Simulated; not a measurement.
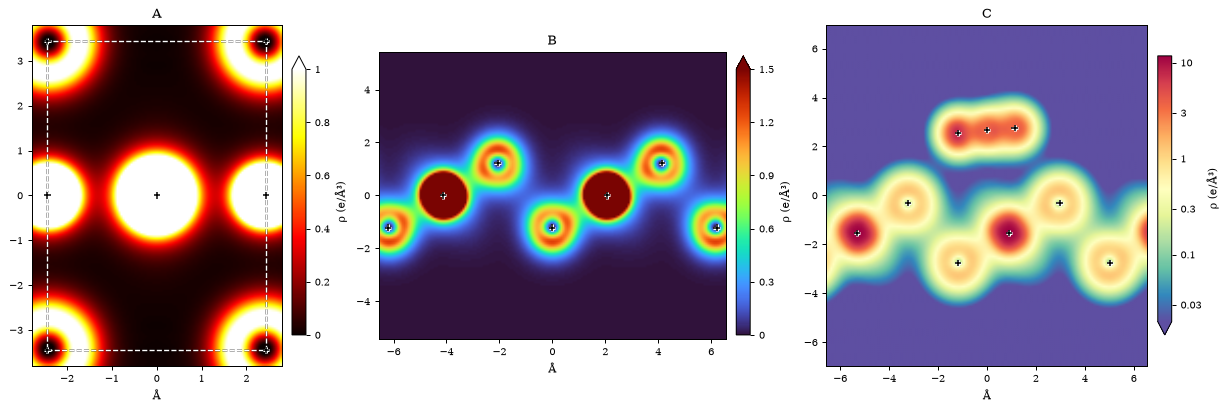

The valence charge density (pseudo) of 3 systems, each on a plane through atoms (crosses mark nuclei in the plane).

All numbers below come from DFT PBE+D3(BJ), scalar-relativistic, plane waves, PAW.

System 1: CsPbF3, the (101̄) plane of the conventional cell. Space group Pm-3m; a generated structure, not necessarily the stable one; changed on purpose from its base cell (volume × 1.000 of the coarse rest volume).

```
CELL_PARAMETERS angstrom
4.86940 0.00000 0.00000
0.00000 4.86940 0.00000
0.00000 0.00000 4.86940
ATOMIC_POSITIONS crystal
Cs 0.00000 0.00000 0.00000
Pb 0.50000 0.50000 0.50000
F 0.50000 0.50000 0.00000
F 0.50000 0.00000 0.50000
F 0.00000 0.50000 0.50000
```

System 2: Pt4S8N2O (slab), the (110) plane of the calculation cell, a cut from vacuum to vacuum. 

System 3: PtS2 (slab), the (110) plane of the calculation cell, a cut from vacuum to vacuum. 

```
CELL_PARAMETERS angstrom
7.16662 0.00000 0.00000
-3.58331 6.20647 0.00000
0.00000 0.00000 18.41274
ATOMIC_POSITIONS crystal
S 0.33333 0.16667 0.43448
S 0.33333 0.66667 0.43448
S 0.83333 0.16667 0.43448
S 0.83333 0.66667 0.43448
Pt 0.00000 0.00000 0.50062
Pt 0.00000 0.50000 0.50062
Pt 0.50000 0.00000 0.50062
Pt 0.50000 0.50000 0.50062
S 0.16667 0.33333 0.56676
S 0.16667 0.83333 0.56676
S 0.66667 0.33333 0.56676
S 0.66667 0.83333 0.56676
```

> Which map belongs to which system?

Panel A is system 1, CsPbF3: the plane holds Cs, Pb and F. Pb–F (2.43 Å): the density is about 0.34 e/Å³ at the midpoint. Panel B is system 3, PtS2: the plane holds S and Pt. Pt–S (2.40 Å): ρ at the midpoint is about 0.66 e/Å³. Panel C is system 2, Pt4S8N2O: the plane holds S, Pt, N and O. N–N (1.14 Å): ρ at the midpoint is about 3.9 e/Å³.

Wall-clock times: PBE+D3(BJ) single point (2 runs, 5 to 15 atoms), 2.2 to 17 s each; PBE+D3(BJ) relaxation (12 atoms), 19 s. They ran on 2 threads of Intel Xeon Platinum 8375C (Ice Lake) or Intel Xeon Platinum 8488C (Sapphire Rapids). Launch command: `dft run input.yaml --threads 2 --pin off --max-ram 5120MiB --backend cpu --events-out ev --progress --plain --runs-dir out`. Each time covers all that its run computed. The hosts were shared, and the program was a development build.
